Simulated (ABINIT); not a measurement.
# Run report: TiAl₃, single-point calculation

System: TiAl₃ (I4/mmm, 4 atoms in the cell).
Method: Kohn-Sham DFT of a periodic cell, PBE, SPMS NC PBE v1.0, no spin polarisation (ABINIT 10.8.3).

The structure derives from a Materials Project entry.

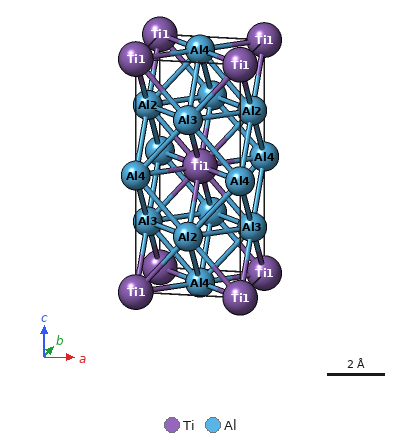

*The structure (ball-and-stick view of the cell 2 times as large as that of the calculation, set on its symmetry axes, seen slightly off an axis; atoms are numbered from 1 in the order of the input).*

Input
```
# Pseudopotentials
pp_dirpath "./"
pseudos "22_Ti_12_2.0_2.8_pbe_n_v1.0.psp8, 13_Al_3_1.9_1.9_pbe_n_v1.0.psp8"

# Structure
acell 5.0624878778 5.0624878778 5.0624878778 Angstrom
rprim
    -0.3775034760     0.3775034760     0.8455662311
     0.3775034760    -0.3775034760     0.8455662311
     0.3775034760     0.3775034760    -0.8455662311
ntypat 2
znucl 22 13
natom 4
typat 1 2 2 2
xred
     0.0000000000     0.0000000000     0.0000000000
     0.2500000000     0.7500000000     0.5000000000
     0.7500000000     0.2500000000     0.5000000000
     0.5000000000     0.5000000000     0.0000000000

# Plane-wave basis
ecut 26.0

# k points
kptopt 1
ngkpt 8 8 8
nshiftk 1
shiftk 0.0 0.0 0.0

# Exchange and correlation
ixc 11

# Bands and occupations
nband 15
occopt 3
tsmear 0.00183747

# SCF cycle
nstep 100
tolvrs 1.0e-10

# Output
iomode 3
prtwf 0
prtden 0
prteig 0
prtebands 0
enunit 1
```

Machine: 1 thread of Arm Neoverse V2, 24 GiB of memory available, shared host.

Launch command:
```bash
abinit run.abi > log 2>&1
```

What the program printed
```
.Version 10.8.3 of ABINIT
 Symmetries : space group I4/m m m (#139); Bravais tI (body-center tetrag.)
================================================================================
 Values of the parameters that define the memory need of the present run
     intxc =       0    ionmov =       0      iscf =       7    lmnmax =       6
     lnmax =       6     mgfft =      45  mpssoang =       3    mqgrid =    3001
     natom =       4  nloc_mem =       1    nspden =       1   nspinor =       1
    nsppol =       1      nsym =      16    n1xccc =    2501    ntypat =       2
    occopt =       3   xclevel =       2
       mpw =        2710          nfft =       91125          nkpt =          59
================================================================================
================================================================================

--------------------------------------------------------------------------------
------------- Echo of variables that govern the present computation ------------
--------------------------------------------------------------------------------
 -outvars: echo values of preprocessed input variables --------
            acell      9.5667156048E+00  9.5667156048E+00  9.5667156048E+00 Bohr
              amu      4.78800000E+01  2.69815390E+01
             ecut      2.60000000E+01 Hartree
           enunit           1
                       outvar_i_n : Printing only first  50 k-points.
              ixc          11
                       outvar_i_n : Printing only first  50 k-points.
         kptrlatt        8    0    0      0    8    0      0    0    8
          kptrlen      5.77834943E+01
            natom           4
            nband          15
            ngfft          45      45      45
             nkpt          59
            nstep         100
             nsym          16
           ntypat           2
                       prtocc : prtvol=0, do not print more k-points.
           occopt           3
           prtden           0
        prtebands           0
           prteig           0
            prtwf           0
            rprim     -3.7750347600E-01  3.7750347600E-01  8.4556623110E-01
                       3.7750347600E-01 -3.7750347600E-01  8.4556623110E-01
                       3.7750347600E-01  3.7750347600E-01 -8.4556623110E-01
          spgroup         139
           tolvrs      1.00000000E-10
           tsmear      1.83747000E-03 Hartree
            typat      1  2  2  2
                       outvars : Printing only first  50 k-points.
           xangst      0.0000000000E+00  0.0000000000E+00  0.0000000000E+00
                       1.9111067711E+00  1.1413207662E-17  2.1403343974E+00
                       1.1413207662E-17  1.9111067711E+00  2.1403343974E+00
                      -6.4272269677E-18  3.9225603681E-17  4.2806687948E+00
            xcart      0.0000000000E+00  0.0000000000E+00  0.0000000000E+00
                       3.6114683947E+00  2.1567836700E-17  4.0446458290E+00
                       2.1567836700E-17  3.6114683947E+00  4.0446458290E+00
                      -1.2145698718E-17  7.4125648081E-17  8.0892916579E+00
             xred      0.0000000000E+00  0.0000000000E+00  0.0000000000E+00
                       2.5000000000E-01  7.5000000000E-01  5.0000000000E-01
                       7.5000000000E-01  2.5000000000E-01  5.0000000000E-01
                       5.0000000000E-01  5.0000000000E-01  8.5809901388E-18
            znucl       22.00000   13.00000

================================================================================

 chkinp: Checking input parameters for consistency.

================================================================================
== DATASET  1 ==================================================================

--- !DatasetInfo
iteration_state: {dtset: 1, }
dimensions: {natom: 4, nkpt: 59, mband: 15, nsppol: 1, nspinor: 1, nspden: 1, mpw: 2710, }
cutoff_energies: {ecut:  26.0, pawecutdg:  -1.0, }
electrons: {nelect:   2.10000000E+01, charge:   0.00000000E+00, occopt:   3.00000000E+00, tsmear:   1.83747000E-03, }
meta: {optdriver: 0, ionmov: 0, optcell: 0, iscf: 7, paral_kgb: 0, }
...

 Exchange-correlation functional for the present dataset will be:
  GGA: Perdew-Burke-Ernzerhof functional - ixc=11
  J.P.Perdew, K.Burke, M.Ernzerhof, PRL 77, 3865 (1996)

 Real(R)+Recip(G) space primitive vectors, cartesian coordinates (Bohr,Bohr^-1):
 R(1)= -3.6114684  3.6114684  8.0892917  G(1)=  0.0000000  0.1384478  0.0618101
 R(2)=  3.6114684 -3.6114684  8.0892917  G(2)=  0.1384478  0.0000000  0.0618101
 R(3)=  3.6114684  3.6114684 -8.0892917  G(3)=  0.1384478  0.1384478  0.0000000
 Unit cell volume ucvol=  4.2202495E+02 bohr^3
 Angles (23,13,12)=  1.35641745E+02  1.35641745E+02  6.45346926E+01 degrees

 getcut: wavevector=  0.0000  0.0000  0.0000  ngfft=  45  45  45
         ecut(hartree)=     26.000   => boxcut(ratio)=   2.00447

--- Pseudopotential description ------------------------------------------------
- pspini: atom type   1  psp file is ./22_Ti_12_2.0_2.8_pbe_n_v1.0.psp8
    8   11    2    4       600   0.00000      pspcod,pspxc,lmax,lloc,mmax,r2well
    5.99000000000000    2.50000000000000    0.00000000000000   rchrg,fchrg,qchrg
     nproj     2     2     2
     extension_switch     1

- pspini: atom type   2  psp file is ./13_Al_3_1.9_1.9_pbe_n_v1.0.psp8
    8   11    2    4       600   0.00000      pspcod,pspxc,lmax,lloc,mmax,r2well
    5.99000000000000    5.00000000000000    0.00000000000000   rchrg,fchrg,qchrg
     nproj     2     2     2
     extension_switch     1

   1.19044253E+03                                ecore*ucvol(ha*bohr**3)
--------------------------------------------------------------------------------

================================================================================

--- !BeginCycle
iteration_state: {dtset: 1, }
solver: {iscf: 7, nstep: 100, nline: 4, wfoptalg: 0, }
tolerances: {tolvrs: 1.00E-10, }
...

     iter   Etot(hartree)      deltaE(h)  residm     vres2
 ETOT  1  -65.514104264193    -6.551E+01 7.900E-02 3.305E+02
 ETOT  2  -64.176018956908     1.338E+00 5.542E-02 8.626E+03
 ETOT  3  -65.635018483892    -1.459E+00 1.415E-02 3.359E+02
 ETOT  4  -65.690565443019    -5.555E-02 6.671E-03 1.087E+01
 ETOT  5  -65.692467831075    -1.902E-03 1.394E-03 1.909E-01
 ETOT  6  -65.692510486060    -4.265E-05 3.868E-03 4.689E-03
 ETOT  7  -65.692512206259    -1.720E-06 2.588E-03 4.331E-04
 ETOT  8  -65.692512272593    -6.633E-08 1.049E-03 6.082E-04
 ETOT  9  -65.692512362829    -9.024E-08 4.627E-04 6.149E-05
 ETOT 10  -65.692512373774    -1.095E-08 4.944E-04 3.274E-07
 ETOT 11  -65.692512373895    -1.207E-10 1.699E-04 4.664E-09
 ETOT 12  -65.692512373903    -8.498E-12 2.443E-04 3.262E-11

 At SCF step   12       vres2   =  3.26E-11 < tolvrs=  1.00E-10 =>converged.

 Cartesian components of stress tensor (hartree/bohr^3)
  sigma(1 1)= -6.17267160E-05  sigma(3 2)=  0.00000000E+00
  sigma(2 2)= -6.17267160E-05  sigma(3 1)=  0.00000000E+00
  sigma(3 3)= -5.87857138E-05  sigma(2 1)=  0.00000000E+00

--- !ResultsGS
iteration_state: {dtset: 1, }
comment   : Summary of ground state results
lattice_vectors:
- [ -3.6114684,   3.6114684,   8.0892917, ]
- [  3.6114684,  -3.6114684,   8.0892917, ]
- [  3.6114684,   3.6114684,  -8.0892917, ]
lattice_lengths: [   9.56672,    9.56672,    9.56672, ]
lattice_angles: [135.642, 135.642,  64.535, ] # degrees, (23, 13, 12)
lattice_volume:   4.2202495E+02
convergence: {deltae: -8.498E-12, res2:  3.262E-11, residm:  2.443E-04, diffor: null, }
etotal    :  -6.56925124E+01
entropy   :   0.00000000E+00
fermie    :   2.24153402E-01
cartesian_stress_tensor: # hartree/bohr^3
- [ -6.17267160E-05,   0.00000000E+00,   0.00000000E+00, ]
- [  0.00000000E+00,  -6.17267160E-05,   0.00000000E+00, ]
- [  0.00000000E+00,   0.00000000E+00,  -5.87857138E-05, ]
pressure_GPa:   1.7872E+00
xred      :
- [  0.0000E+00,   0.0000E+00,   0.0000E+00, Ti]
- [  2.5000E-01,   7.5000E-01,   5.0000E-01, Al]
- [  7.5000E-01,   2.5000E-01,   5.0000E-01, Al]
- [  5.0000E-01,   5.0000E-01,   8.5810E-18, Al]
cartesian_forces: # hartree/bohr
- [ -5.46080444E-32,  -5.46080444E-32,  -4.18405463E-49, ]
- [  1.63824133E-31,   1.63824133E-31,   1.25521639E-48, ]
- [ -5.46080444E-32,  -5.46080444E-32,  -4.18405463E-49, ]
- [ -5.46080444E-32,  -5.46080444E-32,  -4.18405463E-49, ]
force_length_stats: {min:   7.72274369E-32, max:   2.31682311E-31, mean:   1.15841155E-31, }
...

 Integrated electronic density in atomic spheres:
 ------------------------------------------------
 Atom  Sphere_radius  Integrated_density
    1        2.00000          9.56839185
    2        2.00000          0.92822486
    3        2.00000          0.92822486
    4        2.00000          0.93292989
================================================================================

 ----iterations are completed or convergence reached----

 Mean square residual over all n,k,spin=   19.854E-07; max=  24.427E-05
 reduced coordinates (array xred) for    4 atoms
       0.000000000000      0.000000000000      0.000000000000
       0.250000000000      0.750000000000      0.500000000000
       0.750000000000      0.250000000000      0.500000000000
       0.500000000000      0.500000000000      0.000000000000
 rms dE/dt=  4.5545E-31; max dE/dt=  0.0000E+00; dE/dt below (all hartree)
    1       0.000000000000      0.000000000000      0.000000000000
    2       0.000000000000      0.000000000000     -0.000000000000
    3       0.000000000000      0.000000000000      0.000000000000
    4       0.000000000000      0.000000000000      0.000000000000

 cartesian coordinates (angstrom) at end:
    1      0.00000000000000     0.00000000000000     0.00000000000000
    2      1.91110677107736     0.00000000000000     2.14033439741039
    3      0.00000000000000     1.91110677107736     2.14033439741039
    4     -0.00000000000000     0.00000000000000     4.28066879482078

 cartesian forces (hartree/bohr) at end:
    1     -0.00000000000000    -0.00000000000000    -0.00000000000000
    2      0.00000000000000     0.00000000000000     0.00000000000000
    3     -0.00000000000000    -0.00000000000000    -0.00000000000000
    4     -0.00000000000000    -0.00000000000000    -0.00000000000000
 frms,max,avg= 7.7227437E-32 1.6382413E-31   0.000E+00  0.000E+00  0.000E+00 h/b

 cartesian forces (eV/Angstrom) at end:
    1     -0.00000000000000    -0.00000000000000    -0.00000000000000
    2      0.00000000000000     0.00000000000000     0.00000000000000
    3     -0.00000000000000    -0.00000000000000    -0.00000000000000
    4     -0.00000000000000    -0.00000000000000    -0.00000000000000
 frms,max,avg= 3.9711945E-30 8.4241756E-30   0.000E+00  0.000E+00  0.000E+00 e/A
 length scales=  9.566715604770  9.566715604770  9.566715604770 bohr
              =  5.062487877800  5.062487877800  5.062487877800 angstroms
 Fermi (or HOMO) energy (eV) =   6.09952   Average Vxc (eV)= -10.60201
 Eigenvalues (   eV  ) for nkpt=  59  k points:
 kpt#   1, nband= 15, wtk=  0.00195, kpt=  0.0000  0.0000  0.0000 (reduced coord)
 -50.40796  -26.69617  -26.69617  -26.61644   -4.03960    3.22980    3.45063    4.67753
   4.85788    4.85788    6.93108    7.83956    7.83956    8.33396    8.56740
 prteigrs : prtvol=0 or 1, do not print more k-points.

--- !EnergyTerms
iteration_state     : {dtset: 1, }
comment             : Components of total free energy in Hartree
kinetic             :  2.47347489908943E+01
hartree             :  1.84196865349714E+01
xc                  : -1.18925435282405E+01
Ewald energy        : -4.28273202813371E+01
psp_core            :  2.82078712239826E+00
local_psp           : -5.22007841016718E+01
non_local_psp       : -4.74667042647721E+00
internal            : -6.56920956894626E+01
'-kT*entropy'       : -4.16684440717208E-04
total_energy        : -6.56925123739033E+01
total_energy_eV     : -1.78758432767517E+03
band_energy         : -8.31854572730680E+00
...

 Cartesian components of stress tensor (hartree/bohr^3)
  sigma(1 1)= -6.17267160E-05  sigma(3 2)=  0.00000000E+00
  sigma(2 2)= -6.17267160E-05  sigma(3 1)=  0.00000000E+00
  sigma(3 3)= -5.87857138E-05  sigma(2 1)=  0.00000000E+00

-Cartesian components of stress tensor (GPa)         [Pressure=  1.7872E+00 GPa]
- sigma(1 1)= -1.81606268E+00  sigma(3 2)=  0.00000000E+00
- sigma(2 2)= -1.81606268E+00  sigma(3 1)=  0.00000000E+00
- sigma(3 3)= -1.72953541E+00  sigma(2 1)=  0.00000000E+00

== END DATASET(S) ==============================================================
================================================================================

 -outvars: echo values of variables after computation  --------
            acell      9.5667156048E+00  9.5667156048E+00  9.5667156048E+00 Bohr
           etotal     -6.5692512374E+01
            fcart     -5.4608044361E-32 -5.4608044361E-32 -4.1840546335E-49
                       1.6382413308E-31  1.6382413308E-31  1.2552163900E-48
                      -5.4608044361E-32 -5.4608044361E-32 -4.1840546335E-49
                      -5.4608044361E-32 -5.4608044361E-32 -4.1840546335E-49
            rprim     -3.7750347600E-01  3.7750347600E-01  8.4556623110E-01
                       3.7750347600E-01 -3.7750347600E-01  8.4556623110E-01
                       3.7750347600E-01  3.7750347600E-01 -8.4556623110E-01
           strten     -6.1726715953E-05 -6.1726715953E-05 -5.8785713806E-05
                       0.0000000000E+00  0.0000000000E+00  0.0000000000E+00
           xangst      0.0000000000E+00  0.0000000000E+00  0.0000000000E+00
                       1.9111067711E+00  1.1413207662E-17  2.1403343974E+00
                       1.1413207662E-17  1.9111067711E+00  2.1403343974E+00
                      -6.4272269677E-18  3.9225603681E-17  4.2806687948E+00
             xred      0.0000000000E+00  0.0000000000E+00  0.0000000000E+00
                       2.5000000000E-01  7.5000000000E-01  5.0000000000E-01
                       7.5000000000E-01  2.5000000000E-01  5.0000000000E-01
                       5.0000000000E-01  5.0000000000E-01  8.5809901388E-18
 Calculation completed.
```

Key numbers

| quantity | value |
| --- | --- |
| outcome | converged |
| space group (tolerance 0.01 Å) | I4/mmm (139) |
| electrons treated | 21 |
| free energy | −1787.5843 eV |
| Fermi energy | 6.100 eV |
| gap on the k-point mesh | none (metallic) |
| pressure | 1.79 GPa |
| largest force (length of the vector) | under 0.001 eV/Å |
| wall time | 99 s |
| peak memory | 0.11 GiB |
